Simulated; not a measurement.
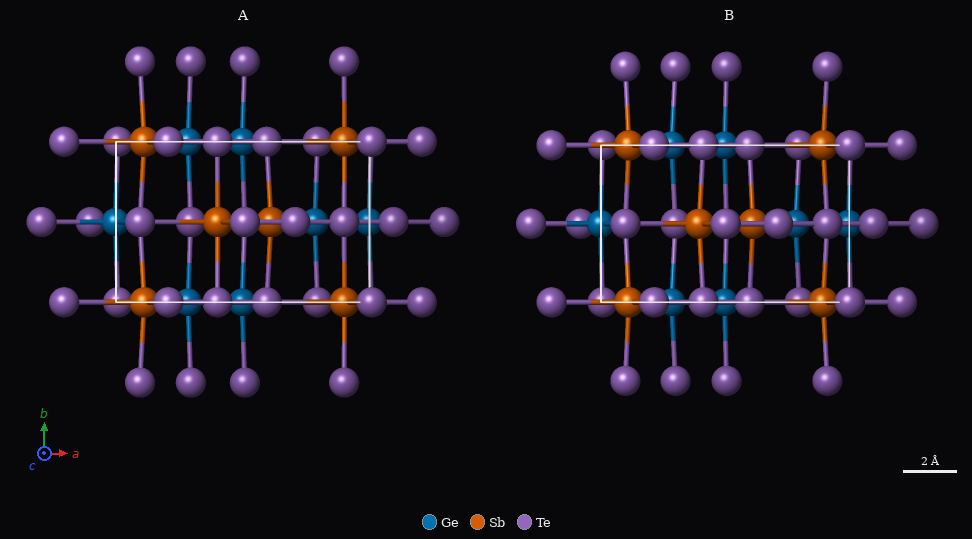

Two geometries of crystalline Ge₂Sb₂Te₅ (set up in Cm), drawn at one scale. One is the start of a relaxation, the other its converged end. A ball-and-stick model of the conventional cell (2 times the calculation's cell), seen along the c axis. Lengths and directions refer to the drawn axes.

Method: DFT PBEsol, scalar-relativistic, plane waves, PAW. (plane-wave cutoff 420 eV; k-point mesh 8 × 8 × 6; occupations gaussian; smearing width 0.01 eV; no spin polarisation; cell and atoms relaxed; force threshold 0.005 eV/Å; at most 80 steps)

### Which of the two is the end point?

Structure B is the relaxed one. Over 9 accepted moves (10 points after the start) the energy falls by 0.163 eV per cell of the calculation. Largest force component: 0.17 eV/Å at the start, 0.0029 eV/Å at the end. Pressure: −2.44 GPa at the start and 0.00 GPa at the end. At 1 point the geometry stayed and the basis and grid were re-selected for the new cell (energy shift of 3.1 meV per cell of the calculation at most each time). A Te atom moves most relative to the cell: 0.12 Å along [2 0 1]. Largest moves by element: Te 0.12 Å, Ge 0.11 Å, Sb 0.10 Å. Cell: a 13.678 → 13.454 Å (−1.6 %), b 6.132 → 5.999 Å (−2.2 %), c 9.672 → 9.526 Å (−1.5 %), β 134.9° → 135.5°. Volume −6.1 %. Near-neighbour distances that change, for instance: Ge–Te 3.054 → 2.888 Å, Sb–Te 3.142 → 2.989 Å, Sb–Te 3.200 → 3.047 Å, Ge–Te 2.946 → 2.795 Å. Among the angles between lasting bonds that change: Te–Ge–Te 175.9° → 169.2°, Ge–Te–Ge 175.9° → 169.2°, Te–Ge–Te 173.0° → 167.2°. The space group stays Cm (No. 8). The run took 22 min on 2 threads of Intel(R) Xeon(R) Platinum 8259CL CPU @ 2.50GHz (Skylake/Cascade Lake) (shared host), peak memory 2.2 GiB.
